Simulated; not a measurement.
# AlP: from a guess to a relaxed structure

Aim: relax a trial structure of AlP and see where it ends.

The COD entry's cell or inner coordinates are ideal or old and differ from later refinements, so a difference from it is no clean test against experiment.

Computed with an electronic-structure code (DFT PBE, scalar-relativistic, plane waves, PAW, unless a step's input says otherwise).

**The experiment to reproduce.**

A printed reference work, textbook reports, for a bulk crystal of AlP at 298 K: lattice constant a 5.4635 ± 0.0004 Å.

The runs below are set against these values where they give the same quantity.

## (1) The starting structure

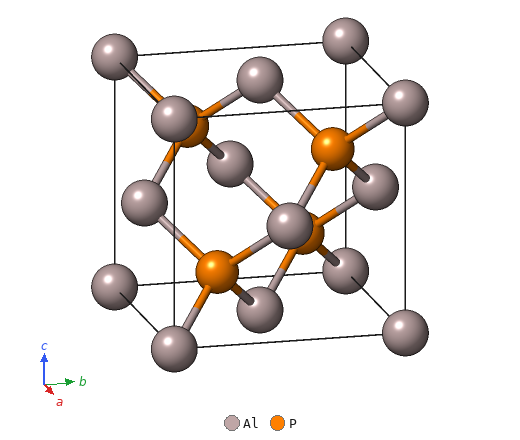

The starting structure, seen slightly off an axis (aluminium light grey, phosphorus orange). Atoms on the faces are drawn again on the opposite ones. The cell drawn here is the conventional one.

Coordinates:

```
CELL_PARAMETERS angstrom
0.00000 2.72550 2.72550
2.72550 0.00000 2.72550
2.72550 2.72550 0.00000
ATOMIC_POSITIONS crystal
Al 0.00000 0.00000 0.00000
P 0.25000 0.25000 0.25000
```

The start is a polymorph listed in a database, not an invented cell.

## (2) A first look at the guess

input.yaml reads:

```yaml
crystal:
  lattice:
    - [0.0, 2.72550011, 2.72550011]
    - [2.72550011, 0.0, 2.72550011]
    - [2.72550011, 2.72550011, 0.0]
  atoms:
    - { symbol: Al, position: [0.0, 0.0, 0.0] }
    - { symbol: P, position: [0.25, 0.25, 0.25] }
basis:
  ecutwfc: 420
kpoints:
  mp_grid: { grid: [6, 6, 6] }
hamiltonian:
  xc: pbe
scf:
  occupations: { method: gaussian, width: 0.1 }
  lower_state_search: "off"
output:
  forces: true
  stress: true
  eigenvalues: true
```

The run is started by

```sh
dft run input.yaml --threads 1 --pin off --max-ram 2560MiB --backend cpu --events-out ev --progress --plain --runs-dir out
```

Standard output, cut to the lines that bear on the results:

```text
Warning: RAYON_NUM_THREADS=1 ignored (pool sized by the plan → 1); use --threads N
[...]
Pseudopotentials: kind: paw
Pseudopotential: Al, paw, valence charge 3, recommended cutoff 420 eV (normal), Al.paw
Pseudopotential: P, paw, valence charge 5, recommended cutoff 420 eV (normal), P.paw
Functional definition: PBE
[...]
Crystal: 2 atoms, lattice volume = 40.492 Å³
Basis set: ecut = 420 eV, 749 PW (Γ), exchange–correlation on 54×54×54 points (8 copies of the dense FFT grid, shifted against one another)
Bands: 8, of which v1, the nominal top of the filled ones, is band 4 counted from 1 (3 counted from 0)
Symmetry: 24 space group operations
Space group: F-43m (ITA 216), of the structure as read, at distance tolerance 3.4e-5 Å
k-points: 16 of 216 (time reversal used)
[...]
SCF iter   1: F=—  HF=-1294.424934 eV  |F-HF|=—  |Δ(HF+E_count)|=         —  Δρ=1.03e-3  dr2=6.52e-4  ethr=1.77e-3  ⟨swp⟩=5.9  Hψ=1152  notcnv=0
[...]
SCF iter   6: F=-1294.424990 eV  HF=-1294.424990 eV  |F-HF|=2.00e-10  |Δ(HF+E_count)|=   3.39e-9  Δρ=8.25e-7  dr2=3.87e-10  ethr=4.39e-11  ⟨swp⟩=3.7  Hψ=756  notcnv=0
[...]
SCF converged after 6 iterations
Free energy (F): -1294.424990 eV
[...]
E sigma→0 (E₀):  -1294.424990 eV
Fermi energy:    5.881542 eV
[...]
--- Forces (eV/Å), atoms counted from 1 ---
  atom   1  Al     0.00000000    -0.00000000    -0.00000000
  atom   2  P     -0.00000000     0.00000000     0.00000000
[...]
--- Stress (GPa, compression-positive) ---
        2.779305       0.000000      -0.000000
       -0.000000       2.779305       0.000000
       -0.000000       0.000000       2.779305
  P = ⅓ Tr σ = 2.7793 GPa (27.793 kbar)
--- Band table (eV; the first three rows and the last of 16) ---
  k-point 0: bands = ["-6.4316", "5.0972", "5.0972", "5.0972", "8.4465", "9.6646", "9.6646", "9.6646"]
[...]
```

Wall time 2.1 s (1 thread of Intel Xeon at 2.70GHz, shared host); peak memory 0.29 GiB.

From the probe: pressure 2.8 GPa, largest force 0.00 eV/Å, gap on this mesh 1.57 eV. The relaxation goes to the converged mesh at once.

## (3) Full relaxation

Changes to input.yaml since step 2:

```diff
@@ -11,3 +11,3 @@
 kpoints:
-  mp_grid: { grid: [6, 6, 6] }
+  mp_grid: { grid: [8, 8, 8] }
 hamiltonian:
@@ -15,4 +15,3 @@
 scf:
-  occupations: { method: gaussian, width: 0.1 }
-  lower_state_search: "off"
+  occupations: { method: gaussian, width: 0.02 }
 output:
@@ -21 +20,6 @@
   eigenvalues: true
+relax:
+  adjacent_minimum: "off"
+  f_tol: 0.01
+  max_steps: 80
+  cell: { stress_tol: 0.05 }
```

The run is started by

```sh
dft run input.yaml --threads 1 --pin off --max-ram 2560MiB --backend cpu --events-out ev --progress --plain --runs-dir out
```

Standard output:

```text
Warning: RAYON_NUM_THREADS=1 ignored (pool sized by the plan → 1); use --threads N
Engine: dft, x86_64-unknown-linux-gnu
[... 4 set-up lines as earlier in the session ...]
  parameter kappa = 0.804
  parameter beta = 0.06672455060314922
  exchange = pbe_x(kappa = kappa, mu = beta*pi^2/3)
  correlation = pbe_c(beta = beta)
Crystal: 2 atoms, lattice volume = 40.492 Å³
Basis set: ecut = 420 eV, 749 PW (Γ), exchange–correlation on 54×54×54 points (8 copies of the dense FFT grid, shifted against one another)
Bands: 8, of which v1, the nominal top of the filled ones, is band 4 counted from 1 (3 counted from 0)
[... 2 set-up lines as earlier in the session ...]
k-points: 29 of 512 (time reversal used)
Non-local potential: Al, projectors of the file, l = 0: 2, l = 1: 2, l = 2: 1
Non-local potential: P, projectors of the file, l = 0: 2, l = 1: 2, l = 2: 2
PAW form: soft (Blöchl's): semilocal exchange-correlation on the pseudo side does not see the compensation charge
PAW one-centre angular grid: Al, 110 points (default); XC on 64 Gauss nodes
PAW one-centre angular grid: P, 110 points (default); XC on 64 Gauss nodes
Initial density: superposition of atomic densities (neutral atoms: chi_scale 0, normalization atom), corrected by the library's trained network
Initial wavefunctions: pseudopotential atomic-orbital guess
Functional: x = pbe(κ = 0.804, μ = 0.2195149727645171), c = pbe(β = 0.06672455060314922)
SCF iter   1: F=—  HF=-1294.432700 eV  |F-HF|=—  |Δ(HF+E_count)|=         —  Δρ=1.22e-3  dr2=9.77e-4  ethr=1.77e-3  ⟨swp⟩=6.4  Hψ=2242  notcnv=0
preconditioner: auto → none  [insulator: Δε(μ)=1.557 eV  Ē_g=9.995 eV  σ=0.020 eV  W_gap=1.00  n_scr=8 (ndim 8)  ℏωp=16.5 eV  f_vac=0.000  D(μ)=0.00/eV (n_scr^D=0)  ε∞_Penn≈3.7]
SCF iter   2: F=—  HF=-1294.432579 eV  |F-HF|=—  |Δ(HF+E_count)|=   1.21e-4  Δρ=3.67e-4  dr2=4.09e-5  ethr=1.22e-5  ⟨swp⟩=2.2  Hψ=666  notcnv=0
SCF iter   3: F=—  HF=-1294.432639 eV  |F-HF|=—  |Δ(HF+E_count)|=   5.98e-5  Δρ=1.51e-4  dr2=5.74e-6  ethr=5.11e-7  ⟨swp⟩=2.3  Hψ=346  notcnv=0
SCF iter   4: F=—  HF=-1294.432649 eV  |F-HF|=—  |Δ(HF+E_count)|=   9.96e-6  Δρ=1.46e-5  dr2=1.33e-7  ethr=7.18e-8  ⟨swp⟩=2.5  Hψ=349  notcnv=0
iter 5 did not close the SCF: its close was put off for the readings that it lacked (scf_convergence_deferred on its scf_iter line)
SCF iter   5: F=-1294.432648 eV  HF=-1294.432648 eV  |F-HF|=1.75e-10  |Δ(HF+E_count)|=   3.93e-8  Δρ=2.77e-6  dr2=3.52e-9  ethr=1.67e-9  ⟨swp⟩=2.3  Hψ=356  notcnv=0
SCF iter   6: F=-1294.432648 eV  HF=-1294.432648 eV  |F-HF|=2.59e-10  |Δ(HF+E_count)|=   1.39e-9  Δρ=9.64e-7  dr2=5.29e-10  ethr=4.40e-11  ⟨swp⟩=3.0  Hψ=1260  notcnv=0
SCF 1 converged in 6 iterations: F = -1294.432648 eV  dr2 = 5.29e-10
relax step   1: F+E_penalty+E_count = -1294.43264849 eV  Δ(F+E_penalty+E_count) = +0.000e0 eV  max|allowed force component| = 1.758e-16 eV/Å  Δτ_max = 0.0000 Å  P = +2.742 GPa  Ω = 40.492 Å³  (6 SCF iters, dr2 threshold 1.00e-7 eV, accepted)
Crystal: 2 atoms, lattice volume = 41.426 Å³
Basis set: ecut = 420 eV, 869 PW (Γ), exchange–correlation on 54×54×54 points (8 copies of the dense FFT grid, shifted against one another)
Initial density: handed on by an earlier stage of this run
Initial wavefunctions: those handed on with the density
iter 1 solved again at ethr=1.32e-5 eV; its pass at ethr=3.10e-3 eV (dr2=1.06e-3 eV) is discarded
SCF iter   1: F=—  HF=-1294.442653 eV  |F-HF|=—  |Δ(HF+E_count)|=         —  Δρ=1.23e-3  dr2=1.05e-3  ethr=1.32e-5  ⟨swp⟩=2.2  Hψ=2353  notcnv=0
preconditioner: auto → none  [insulator: Δε(μ)=1.602 eV  Ē_g=9.886 eV  σ=0.020 eV  W_gap=1.00  n_scr=8 (ndim 8)  ℏωp=16.3 eV  f_vac=0.000  D(μ)=0.00/eV (n_scr^D=0)  ε∞_Penn≈3.7]
SCF iter   2: F=—  HF=-1294.442360 eV  |F-HF|=—  |Δ(HF+E_count)|=   2.93e-4  Δρ=4.52e-4  dr2=9.42e-5  ethr=1.32e-5  ⟨swp⟩=2.2  Hψ=352  notcnv=0
SCF iter   3: F=—  HF=-1294.442347 eV  |F-HF|=—  |Δ(HF+E_count)|=   1.37e-5  Δρ=1.28e-4  dr2=9.00e-6  ethr=1.18e-6  ⟨swp⟩=2.0  Hψ=321  notcnv=0
SCF iter   4: F=—  HF=-1294.442348 eV  |F-HF|=—  |Δ(HF+E_count)|=   9.55e-7  Δρ=2.79e-5  dr2=2.33e-7  ethr=1.12e-7  ⟨swp⟩=2.6  Hψ=358  notcnv=0
SCF iter   5: F=-1294.442348 eV  HF=-1294.442348 eV  |F-HF|=1.99e-9  |Δ(HF+E_count)|=   2.39e-7  Δρ=1.73e-6  dr2=1.40e-9  ethr=2.50e-9  ⟨swp⟩=6.9  Hψ=1360  notcnv=0
SCF 2 converged in 5 iterations: F = -1294.442348 eV  dr2 = 1.40e-9
relax step   2: F+E_penalty+E_count = -1294.44234796 eV  Δ(F+E_penalty+E_count) = -9.699e-3 eV  max|allowed force component| = 5.089e-17 eV/Å  Δτ_max = 0.0000 Å  P = +0.688 GPa  Ω = 41.426 Å³  energy of the carried Pulay correction = -1.844e-4 eV  (5 SCF iters, dr2 threshold 2.00e-7 eV, accepted)
Crystal: 2 atoms, lattice volume = 41.748 Å³
iter 1 solved again at ethr=1.49e-6 eV; its pass at ethr=3.10e-3 eV (dr2=1.19e-4 eV) is discarded
SCF iter   1: F=—  HF=-1294.443041 eV  |F-HF|=—  |Δ(HF+E_count)|=         —  Δρ=4.12e-4  dr2=1.19e-4  ethr=1.49e-6  ⟨swp⟩=2.2  Hψ=2226  notcnv=0
preconditioner: auto → none  [insulator: Δε(μ)=1.626 eV  Ē_g=9.853 eV  σ=0.020 eV  W_gap=1.00  n_scr=8 (ndim 8)  ℏωp=16.3 eV  f_vac=0.000  D(μ)=0.00/eV (n_scr^D=0)  ε∞_Penn≈3.7]
SCF iter   2: F=—  HF=-1294.443007 eV  |F-HF|=—  |Δ(HF+E_count)|=   3.43e-5  Δρ=1.52e-4  dr2=1.08e-5  ethr=1.49e-6  ⟨swp⟩=2.1  Hψ=346  notcnv=0
SCF iter   3: F=—  HF=-1294.443005 eV  |F-HF|=—  |Δ(HF+E_count)|=   1.58e-6  Δρ=4.33e-5  dr2=1.06e-6  ethr=1.36e-7  ⟨swp⟩=2.1  Hψ=323  notcnv=0
SCF iter   4: F=-1294.443005 eV  HF=-1294.443005 eV  |F-HF|=2.40e-8  |Δ(HF+E_count)|=   1.09e-7  Δρ=9.57e-6  dr2=2.77e-8  ethr=2.50e-9  ⟨swp⟩=7.0  Hψ=1379  notcnv=0
SCF 3 converged in 4 iterations: F = -1294.443005 eV  dr2 = 2.77e-8
relax step   3: F+E_penalty+E_count = -1294.44300516 eV  Δ(F+E_penalty+E_count) = -6.572e-4 eV  max|allowed force component| = 4.973e-17 eV/Å  Δτ_max = 0.0000 Å  P = +0.031 GPa  Ω = 41.748 Å³  energy of the carried Pulay correction = -2.471e-4 eV  (4 SCF iters, dr2 threshold 2.00e-7 eV, accepted)
Initial wavefunctions: pseudopotential atomic-orbital guess (no wavefunctions were taken with the density)
iter 1 solved again at ethr=1.23e-7 eV; its pass at ethr=3.10e-3 eV (dr2=9.84e-6 eV) is discarded
SCF iter   1: F=—  HF=-1294.443300 eV  |F-HF|=—  |Δ(HF+E_count)|=         —  Δρ=2.43e-5  dr2=5.80e-8  ethr=1.23e-7  ⟨swp⟩=3.1  Hψ=3009  notcnv=0
preconditioner: auto → none  [insulator: Δε(μ)=1.631 eV  Ē_g=9.855 eV  σ=0.020 eV  W_gap=1.00  n_scr=8 (ndim 8)  ℏωp=16.3 eV  f_vac=0.000  D(μ)=0.00/eV (n_scr^D=0)  ε∞_Penn≈3.7]
SCF iter   2: F=—  HF=-1294.443299 eV  |F-HF|=—  |Δ(HF+E_count)|=   1.22e-6  Δρ=1.27e-5  dr2=1.43e-8  ethr=7.25e-10  ⟨swp⟩=2.4  Hψ=366  notcnv=0
SCF iter   3: F=—  HF=-1294.443299 eV  |F-HF|=—  |Δ(HF+E_count)|=   1.69e-7  Δρ=2.95e-6  dr2=1.95e-9  ethr=1.79e-10  ⟨swp⟩=2.0  Hψ=352  notcnv=0
SCF iter   4: F=—  HF=-1294.443299 eV  |F-HF|=—  |Δ(HF+E_count)|=   8.83e-9  Δρ=3.41e-7  dr2=2.47e-11  ethr=2.43e-11  ⟨swp⟩=2.0  Hψ=352  notcnv=0
SCF iter   5: F=-1294.443299 eV  HF=-1294.443299 eV  |F-HF|=9.78e-12  |Δ(HF+E_count)|=  8.57e-11  Δρ=1.21e-7  dr2=2.51e-12  ethr=1.00e-12  ⟨swp⟩=6.8  Hψ=1194  notcnv=0
SCF 4 converged in 5 iterations: F = -1294.443299 eV  dr2 = 2.51e-12
relax step   4: F+E_penalty+E_count = -1294.44329872 eV  Δ(F+E_penalty+E_count) = -2.936e-4 eV  max|allowed force component| = 4.510e-17 eV/Å  Δτ_max = 0.0000 Å  P = +0.044 GPa  Ω = 41.748 Å³  stress off target by 4.39e-2 GPa  SCF on the basis re-selected at this cell (its energy is not comparable with the rows above)  (5 SCF iters)
basis re-selected at this cell: Δ(F+E_penalty+E_count) = -2.936e-4 eV, ΔP = +0.013 GPa vs the last step (what re-selecting the basis moved, of the pressure what is left beyond the Pulay correction that the steps carried, after the strain that the cell walked since its last selection, with what the two solves' SCF thresholds leave and, on support functions, any second-order correction that the steps lacked; it is no measure of the basis error at this ecutwfc). This SCF's stress stands 4.39e-2 GPa from its target on what of the cell is left free (relax.cell.stress_tol is 5.00e-2 GPa) and its largest allowed force component is 4.51e-17 eV/Å (relax.f_tol is 1.00e-2 eV/Å): within both
SCF converged after 5 iterations
Free energy (F): -1294.443299 eV
Harris-Foulkes:  -1294.443299 eV  (|F-HF|=9.78e-12)
Internal energy: -1294.443299 eV  (E = F + TS)
E sigma→0 (E₀):  -1294.443299 eV
Fermi energy:    5.616746 eV
--- Per-component energies (eV) ---
  E_band       = 3.373885
  E_kinetic    = 93.127261
  E_local      = -84.095706  (includes V_loc(G=0)·N_el)
  E_nonlocal   = 44.434850
  E_hartree    = 25.455955
  E_xc         = -101.261567
  E_vxc        = -89.700649  (∫ρ·V_xc dr)
  E_paw        = -1036.838561  (= ΣΔE_a)
  E_vpaw       = -11.303790  (= ΣTr[D̂ρ^β])
  E_aug_tail   = 0.000001  (compensation charges beyond the density's cutoff)
  E_ewald      = -235.265533
  E_smearing   = -0.000000  (= −TS)
  E_closure    = -0.000000  (closes the sum)
  Σ components = -1294.443299   (vs F -1294.443299, Δ=0.00e0)
--- Forces (eV/Å), atoms counted from 1 ---
  atom   1  Al     0.00000000    -0.00000000    -0.00000000
  atom   2  P     -0.00000000     0.00000000     0.00000000
  max |Σ_I F_I| component: 5.32e-17 eV/Å
--- Stress (GPa, compression-positive) ---
        0.043867      -0.000000       0.000000
       -0.000000       0.043867       0.000000
        0.000000       0.000000       0.043867
  P = ⅓ Tr σ = 0.0439 GPa (0.439 kbar)
--- Band table (eV; the first three rows and the last of 29) ---
  k-point 0: bands = ["-6.5537", "4.8012", "4.8012", "4.8012", "7.8908", "9.3284", "9.3284", "9.3284"]
  k-point 1: bands = ["-6.3865", "3.5876", "4.6571", "4.6571", "8.3641", "9.6041", "9.6041", "9.7917"]
  k-point 2: bands = ["-5.9170", "1.6764", "4.3697", "4.3697", "8.0282", "9.9116", "9.9116", "11.5724"]
  k-point 28: bands = ["-4.2564", "-0.0481", "1.7288", "2.0766", "9.1177", "10.6137", "10.9232", "11.0936"]
--- Relaxed structure (3 steps of the walk, 3 accepted, 1 SCFs on fresh bases) ---
  F+E_penalty+E_count = -1294.44329872 eV   max|allowed force component| = 4.510e-17 eV/Å   (the final SCF, on the basis selected at the relaxed cell)
  cell:  # Å, volume = 41.7482 Å³
    - [2.038148813158237e-34, 2.753400577789113, 2.753400577789113]
    - [2.753400577789113, 1.0088836625133267e-32, 2.753400577789113]
    - [2.753400577789113, 2.753400577789113, 1.182126311631777e-32]
  atoms:
    - { symbol: Al, position: [-9.973838780808439e-34, 9.149432918483314e-34, 1.1814030437784164e-33] }
    - { symbol: P, position: [0.25, 0.25, 0.25] }
```

It took 8.1 s on 1 thread of Intel Xeon at 2.70GHz, shared host; peak memory 0.32 GiB.

Step by step:

```
step  E - E(step 1) (eV/cell)  largest force component (eV/Å)  pressure (GPa)  volume (Å³)
   1                   0.0000                          0.0000            2.74        40.49
   2                  -0.0097                          0.0000            0.69        41.43
   3                  -0.0104                          0.0000            0.03        41.75
   4                  -0.0107                          0.0000            0.04        41.75
```

Step 1 is the start. Step 4 repeats the geometry before it on a plane-wave basis chosen anew for that cell, so its energy need not be comparable with the rows above.

Lengths and angles in the start's conventional setting:

|  | before | after | change |
| --- | --- | --- | --- |
| a (Å) | 5.451 | 5.507 | +1.0 % |
| b (Å) | 5.451 | 5.507 | +1.0 % |
| c (Å) | 5.451 | 5.507 | +1.0 % |
| volume (Å³/atom) | 20.25 | 20.87 | +3.1 % |
| shortest distance (Å) | 2.360 | 2.385 | +1.0 % |
| space group (0.01 Å) | F-43m | F-43m | same |

The run keeps the 24 symmetry operations of the start, so it could not have lowered the symmetry.

## (4) Summary of results

| quantity | value |
| --- | --- |
| symmetry at the end (tolerance 0.02 Å) | space group F-43m (No. 216) |
| conventional cell | a = 5.507 Å, b = 5.507 Å, c = 5.507 Å, α = 90.00°, β = 90.00°, γ = 90.00° |
| volume | 20.87 Å³/atom |
| energy over the elements, black P | -0.63 eV/atom |
| gap on the mesh | 1.63 eV |

The space group F-43m (No. 216) is kept, and the volume per atom grows by 3.1 % from the first guess. It lies below the elements, which doesn't yet make it stable: competing phases were not computed in this session. No finished test with a distortion of lower symmetry is shown, so the end may be a saddle point. Against the measured lattice constant a of AlP, 5.4635 Å (298 K; a printed reference work, textbook), the calculated 5.507 Å is off by +0.8 %. That is the cell relaxed with PBE. The calculation is for a static lattice.
